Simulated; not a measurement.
# Ti$_{9}$GeO$_{20}$ (cell with a defect): what the fields show

The calculation's input:

```
crystal:
  lattice:
    - [-5.6531885842, 1.8843961947, -4.7791519191]
    - [-1.8843961947, -5.6531885842, 4.7791519191]
    - [1.8843961947, 5.6531885842, 4.7791519191]
  atoms:
    - { symbol: Ge, position: [0.4, 0.6, 0.8] }
    - { symbol: Ti, position: [0.0, 0.0, 0.0] }
    - { symbol: Ti, position: [0.8, 0.2, 0.6] }
    - { symbol: Ti, position: [0.6, 0.4, 0.2] }
    - { symbol: Ti, position: [0.2, 0.8, 0.4] }
    - { symbol: Ti, position: [0.7, 0.55, 0.65] }
    - { symbol: Ti, position: [0.3, 0.95, 0.85] }
    - { symbol: Ti, position: [0.1, 0.15, 0.45] }
    - { symbol: Ti, position: [0.9, 0.35, 0.05] }
    - { symbol: Ti, position: [0.5, 0.75, 0.25] }
    - { symbol: O, position: [0.7, 0.7574304757, 0.8574304757] }
    - { symbol: O, position: [0.3, 0.1574304757, 0.0574304757] }
    - { symbol: O, position: [0.1, 0.3574304757, 0.6574304757] }
    - { symbol: O, position: [0.9, 0.5574304757, 0.2574304757] }
    - { symbol: O, position: [0.5, 0.9574304757, 0.4574304757] }
    - { symbol: O, position: [0.6, 0.6074304757, 0.4074304757] }
    - { symbol: O, position: [0.2, 0.0074304757, 0.6074304757] }
    - { symbol: O, position: [1.0, 0.2074304757, 0.2074304757] }
    - { symbol: O, position: [0.8, 0.4074304757, 0.8074304757] }
    - { symbol: O, position: [0.4, 0.8074304757, 0.0074304757] }
    - { symbol: O, position: [0.7, 0.3425695243, 0.4425695243] }
    - { symbol: O, position: [0.3, 0.7425695243, 0.6425695243] }
    - { symbol: O, position: [0.1, 0.9425695243, 0.2425695243] }
    - { symbol: O, position: [0.9, 0.1425695243, 0.8425695243] }
    - { symbol: O, position: [0.5, 0.5425695243, 0.0425695243] }
    - { symbol: O, position: [0.4, 0.3925695243, 0.5925695243] }
    - { symbol: O, position: [1.0, 0.7925695243, 0.7925695243] }
    - { symbol: O, position: [0.8, 0.9925695243, 0.3925695243] }
    - { symbol: O, position: [0.6, 0.1925695243, 0.9925695243] }
    - { symbol: O, position: [0.2, 0.5925695243, 0.1925695243] }
  host:
    lattice:
      - [-1.8843961947, 1.8843961947, 4.7791519191]
      - [1.8843961947, -1.8843961947, 4.7791519191]
      - [1.8843961947, 1.8843961947, -4.7791519191]
    atoms:
      - { symbol: Ti, position: [0.0, 0.0, 0.0] }
      - { symbol: Ti, position: [0.75, 0.25, 0.5] }
      - { symbol: O, position: [0.9574304757, 0.4574304757, 0.5] }
      - { symbol: O, position: [0.2074304757, 0.2074304757, 0.0] }
      - { symbol: O, position: [0.5425695243, 0.0425695243, 0.5] }
      - { symbol: O, position: [0.7925695243, 0.7925695243, 0.0] }
basis:
  ecutwfc: 420
  xc_grid: 2
kpoints:
  mp_grid: { grid: [2, 2, 2], shift: [0.5, 0.5, 0.5] }
hamiltonian:
  xc: pbesol
scf:
  occupations: { method: gaussian, width: 0.02 }
output:
  forces: true
  stress: false
  eigenvalues: true
  charged_corrections: { defect_position: [0.4, 0.6, 0.8] }
  write_density: true
  write_potential: true
  elf: true
  volumetric_format: npy
relax:
  adjacent_minimum: "off"
  f_tol: 0.03
  max_steps: 40
```

Launched as:

```sh
dft run input.yaml --threads 8 --pin off --max-ram 16384MiB --backend cpu --events-out ev --progress --plain --runs-dir out
```

The fields are those of the run's last geometry, not of the input's.

Computed without spin polarisation.

All numbers below come from DFT PBEsol, scalar-relativistic, plane waves, PAW.

In a PAW calculation such maps are meaningful between the atoms, not at the nuclei.

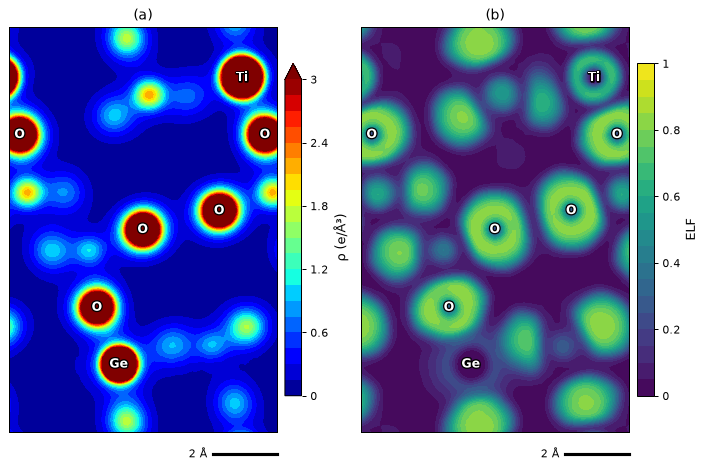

Figure 1. (a) valence electron density; (b) electron localisation function on the (011) plane of the calculation cell.

### What do the fields say about this system?

The plane passes through Ge, Ti and O nuclei. Atoms just off the plane (Ti, 0.7 Å away and O, 0.6 Å away) can leave unmarked features too. Ge–O (1.90 Å): ρ is about 0.77 e/Å³ halfway; the ELF peaks at about 0.80 in the valence shell of O, 0.6 Å from its nucleus, and is about 0.45 at the midpoint. Ti–O (1.93 Å): ρ is about 0.75 e/Å³ halfway; the ELF peaks at about 0.85 in the valence shell of O, 0.6 Å from its nucleus, and is about 0.20 at the midpoint: no shared electron pair shows on this line. Between the atoms the lowest density in this plane is 0.004 e/Å³. The features right at Ti lie inside the PAW spheres, where the map follows smoothed inner orbitals and isn't to be read closely.

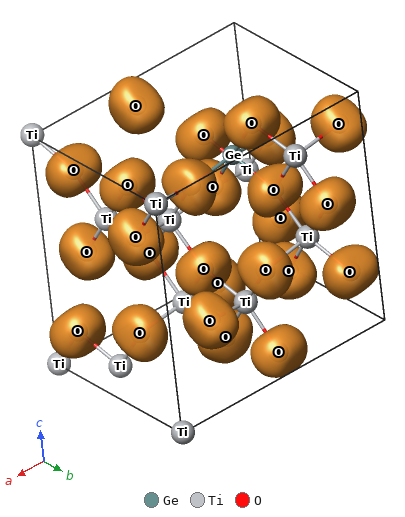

Figure 2. Isosurface of the electron localisation function at 0.65 (orange), seen at an oblique angle. Only the valence region is drawn (cores and ρ < 0.01 e/Å³ removed). Sticks mark near contacts.

### Where are the electrons localised?

At this value the surface marks out 20 regions wrapped around O (the valence shell of each), counted in one cell of 30 atoms. Any copies at cell faces, edges or corners count once. Profiles from the grid: Ti–O (1.90 Å): the ELF peaks at about 0.80 in the valence shell of O, 0.6 Å from its nucleus, and is about 0.25 at the midpoint: no shared electron pair shows on this line.

### Metal or insulator at this level of theory?

It is gapped, with a Kohn–Sham gap of 2.4 eV at the computed k-points, an upper bound to the gap of this method.

The PBEsol relaxation behind this (30 atoms in its input) took 28 s on 8 threads of Arm Neoverse V2, with a peak memory of 1.1 GiB. The machine was shared, and the program was a development build.
